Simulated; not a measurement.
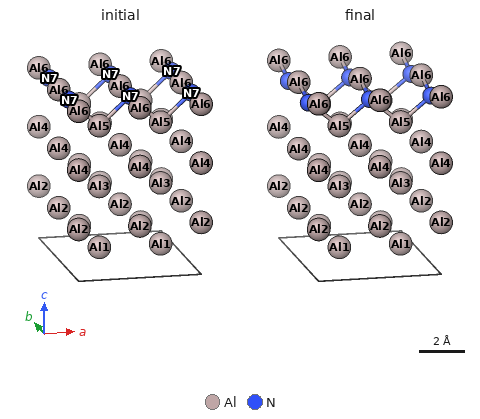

The structure of a slab of composition Al6N (cut from the Fm-3m phase) before (left) and after (right) a constrained relaxation, at one scale.

Style: ball-and-stick. Shown: the 2 × 2 repeat of the cell, outlined in the plane, without the vacuum, slightly off an axis.

Case: N put at a bridge Al-Al site. The slab is the (1 1 0) face of Al with N on it. 3 atoms are held fixed.

Method: DFT PBEsol, scalar-relativistic, plane waves, PAW.

The input:
```yaml
crystal:
  lattice:
    - [2.8394270062, 0.0, 0.0]
    - [0.0, 4.0155561815, 0.0]
    - [0.0, 0.0, 26.0985675155]
  atoms:
    - { symbol: Al, position: [0.5, 0.5, 0.3256883733] }
    - { symbol: Al, position: [0.0, 0.0, 0.3800865123] }
    - { symbol: Al, position: [0.5, 0.5, 0.4344846513] }
    - { symbol: Al, position: [0.0, 0.0, 0.4863154555] }
    - { symbol: Al, position: [0.5, 0.5, 0.5431153486] }
    - { symbol: Al, position: [0.0, 0.0, 0.5914115929] }
    - { symbol: "N", position: [0.0, 0.5, 0.5929442441] }
basis:
  ecutwfc: 420
kpoints:
  mp_grid: { grid: [10, 7, 1] }
hamiltonian:
  xc: pbesol
scf:
  occupations: { method: gaussian, width: 0.1 }
output:
  forces: true
  eigenvalues: true
  write_density: true
  write_potential: true
  elf: true
  volumetric_format: npy
relax:
  adjacent_minimum: "off"
  f_tol: 0.03
  max_steps: 70
  constraints: [{ sites: [0, 1, 2] }]
efield:
  axis: 3
  dipole_correction: true
  ramp_width: 0.04
```

Launched with:
```bash
dft run input.yaml --threads 1 --pin off --max-ram 2560MiB --backend cpu --events-out ev --progress --plain --runs-dir out
```

Question: What changed between the two?

Answer: The atom that moves furthest is Al6 (0.35 Å along the normal (+c)). By element the largest moves are Al 0.35 Å, N 0.15 Å. The cell doesn't change. Near-neighbour distances that change, for instance: Al5–N7 1.925 → 1.825 Å, Al6–N7 2.008 → 2.059 Å. Among the angles between lasting bonds that change: N7–Al6–N7 177.7° → 154.5°, Al6–N7–Al6 177.7° → 154.5°, Al5–N7–Al6 89.2° → 98.0°. Over 5 geometry steps the energy falls by 0.192 eV per cell of the calculation. Largest force component left free by the constraints: 1.2 eV/Å at the start, 0.008 eV/Å at the end. Cost: 47 s on 1 thread of Intel(R) Xeon(R) 6975P-C (Granite Rapids) (shared host), peak memory 0.53 GiB.

Limits of the set-up: the cell has an odd number of electrons but was run without spin polarisation; the periodic images lie only 2.8 Å apart, so the values are limited by the cell's size.
